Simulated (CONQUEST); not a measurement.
# Energy of Re along an even scaling of the cell

System: Re (P6₃/mmc, 4 atoms in the cell).
Method: Kohn-Sham DFT of a periodic cell, PBE, PseudoDojo NC PBE, no spin polarisation (CONQUEST 1.3).

The 7 runs differ only in the geometry, by an even scaling of the cell at fixed fractional positions. The structure derives from an entry of the Crystallography Open Database.

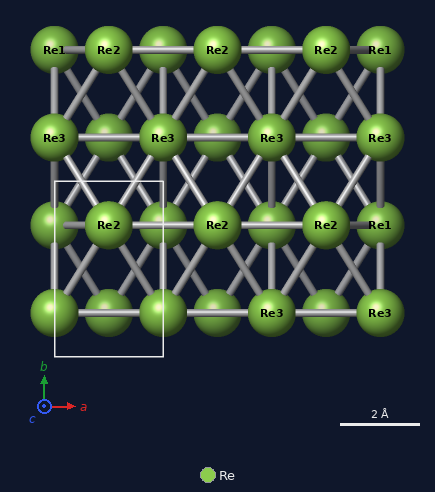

Figure 1. The structure of run 4 (ball-and-stick view of the cell of the calculation, repeated 3 × 2 × 1, along the c axis; atoms are numbered from 1 in the order of the input).

**Input of run 4**
```
IO.Title Re
IO.Coordinates coords.dat
IO.FractionalAtomicCoords T
IO.Iprint 2
IO.Iprint_init 1
General.NumberOfSpecies 1
General.PseudopotentialType hamann
AtomMove.TypeOfRun static
AtomMove.FullStress T
Grid.PointsAlongX 32
Grid.PointsAlongY 48
Grid.PointsAlongZ 48
DM.SolutionMethod diagon
Diag.MPMesh T
Diag.GammaCentred T
Diag.MPMeshX 6
Diag.MPMeshY 4
Diag.MPMeshZ 4
Diag.kT 0.00183747
minE.SCTolerance 1e-6
SC.MaxIters 100
IO.AtomChargeOutput T
%block ChemicalSpeciesLabel
1 186.210 Re
%endblock
```

Command:
```bash
Conquest
```

Lattice vectors (Å) and fractional positions of run 4:
```
   2.760800    0.000000    0.000000
   0.000000    4.458200    0.000000
   0.000000    0.000000    4.781846
Re  0.000000  0.750000  0.333333
Re  0.500000  0.750000  0.833333
Re  0.000000  0.250000  0.666667
Re  0.500000  0.250000  0.166667
```

Run 6 has the same physical settings and fractional positions; its lattice vectors (Å) are:
```
   2.797130    0.000000    0.000000
   0.000000    4.516867    0.000000
   0.000000    0.000000    4.844772
```

**Results, with one run withheld**

```csv
run,volume per atom (Å³),"free energy per atom, from the lowest run given (meV)",pressure (GPa)
1,13.831,149.75,40.46
2,14.125,85.59,29.67
3,14.420,40.53,19.63
4,14.714,12.69,10.97
5,15.008,0.00,2.94
6,15.303,?,?
7,15.597,14.15,−10.35
```

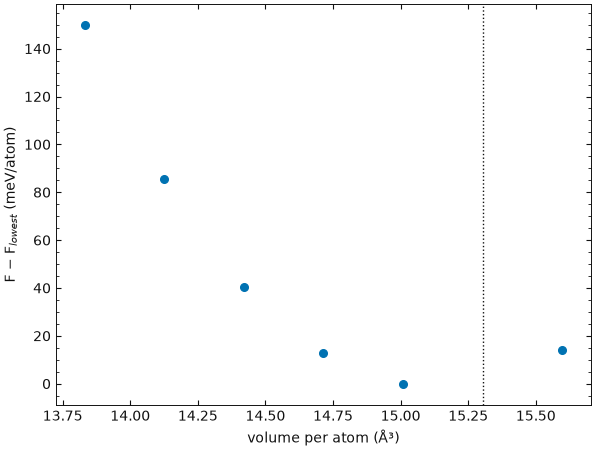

Figure 2. Free energy per atom of the runs given; the dotted line marks run 6.

Estimate the energy of run 6 from the others.

A cubic polynomial in V^(−2/3) (the Birch–Murnaghan form), fitted to the 6 runs given, misses them by at most 0.03 meV per atom. With x = V^(−2/3) − 0.16743 Å⁻², it reads F = 21.865 + 11641 x + 1.4875e+06 x² + 3.6768e+06 x³ (meV per atom). At run 6 it gives 1.01 meV per atom, and the run itself gives 0.97. The slope of the fit gives a pressure −dF/dV of −3.98 GPa there, and the run prints −4.11 GPa. The two needn't agree exactly: the fit is approximate, and the printed stress carries an error of its own. The fit has its minimum at 15.132 Å³ per atom, where V d²F/dV² gives 363 GPa. Cell shape and fractional positions are held, so this is the stiffness under even scaling; the relaxed bulk modulus wasn't computed.

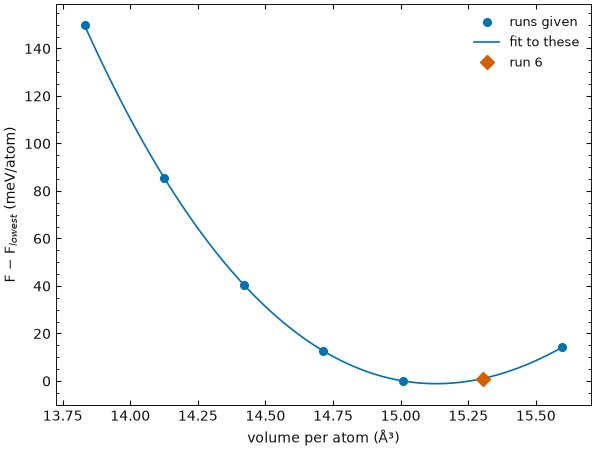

Figure 3. The fit and the withheld run.

**Some lines of the output (run 6)**
```
[...]
          DFT Total Energy                 :      -347.105061263716721 Ha
          Free Energy (E-TS)               :      -347.128320926236995 Ha
          DFT Total Energy                 :      -347.125641055387177 Ha
          Free Energy (E-TS)               :      -347.127531088652802 Ha
          DFT Total Energy                 :      -347.126136463655598 Ha
          Free Energy (E-TS)               :      -347.127524600342554 Ha
          DFT Total Energy                 :      -347.126139805409196 Ha
          Free Energy (E-TS)               :      -347.127524217312327 Ha
          DFT Total Energy                 :      -347.126138947075731 Ha
          Free Energy (E-TS)               :      -347.127524978753115 Ha
          DFT Total Energy                 :      -347.126139925791620 Ha
      | Free Energy as E-TS      =      -347.127524978753115 Ha
      |* DFT total energy        =      -347.126139925791620 Ha
    force: Average pressure:     -4.10886080 GPa
```

Notes: Spin–orbit coupling is left out, which matters for Re. With a small basis of atomic orbitals these values can differ much from converged plane-wave results.

Time and hardware: 7 timed runs behind this (PBE equation of state) took 41 to 51 s of wall time each (median 45 s), on one thread of AMD EPYC 9R45 (Zen 5). The hosts were shared with other jobs.
